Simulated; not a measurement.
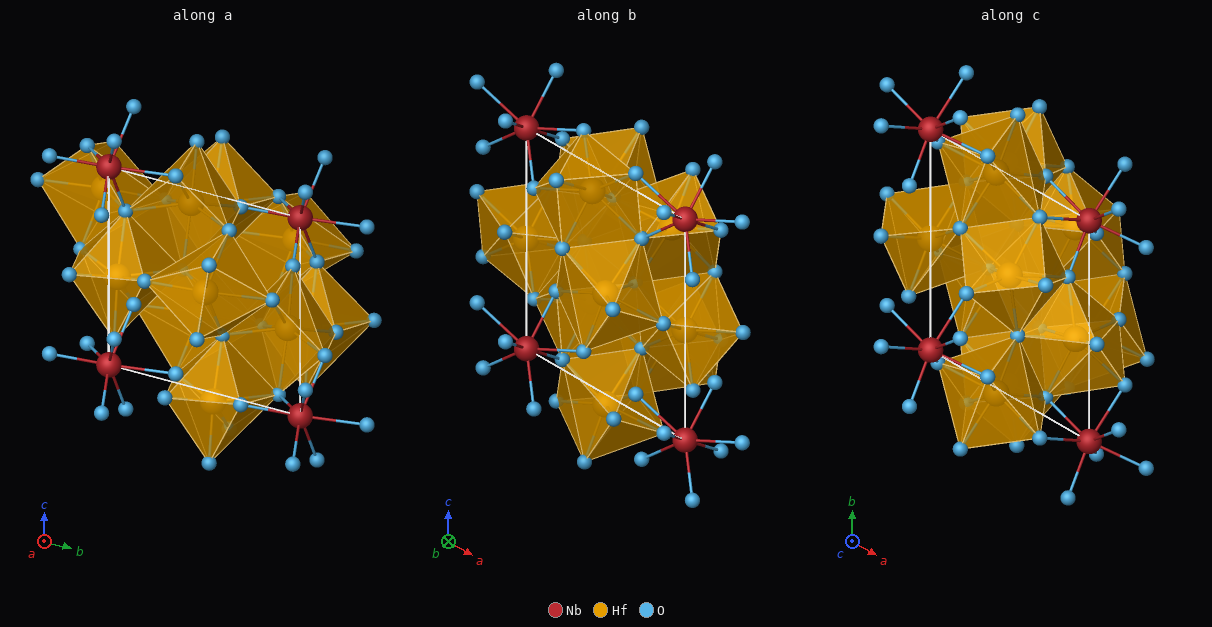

An orthographic polyhedral view of the structure, along the a axis, along the b axis and along the c axis. The outline marks the cell (the run's own, in a reduced setting). Some neighbours outside the box are added.

Lattice: a = 6.698 Å, b = 7.244 Å, c = 7.244 Å, α = 90.63°, β = 116.29°, γ = 116.29°.

Bond cut-offs: Hf–O up to 2.66 Å, Nb–O up to 2.99 Å (cut-off distances).

The composition is Hf$_{7}$NbO$_{16}$.

Q: How many neighbours does Nb have, and of what kind?

A: Each Nb has seven O at about 2.0 to 2.2 Å. Some metal-metal contacts may not be counted.

Q: What is Hf bonded to?

A: Each Hf has seven O at about 2.0 to 2.3 Å. Some metal-metal contacts may not be counted.

Q: Describe the connectivity.

A: The bonds build a three-dimensional framework.

Provenance: a structure listed in the Materials Project, repeated into a supercell with a point defect put in. The atoms were relaxed in a fixed cell with the program, DFT, PBE, plane-wave PAW, scalar-relativistic.

At this level of theory the cell isn't at rest (compressed, at 7 GPa), so its distances can differ from those at equilibrium, the more so the softer the solid.

Cost: the run behind this (24 atoms in its input) took 6.9 min on 4 threads of Intel Xeon Platinum 8259CL (Skylake/Cascade Lake). Launch command: `dft run input.yaml --threads 4 --pin off --max-ram 8192MiB --backend cpu --events-out ev --progress --plain --runs-dir out`. The host was shared, so the time is rough. The program was a development build.
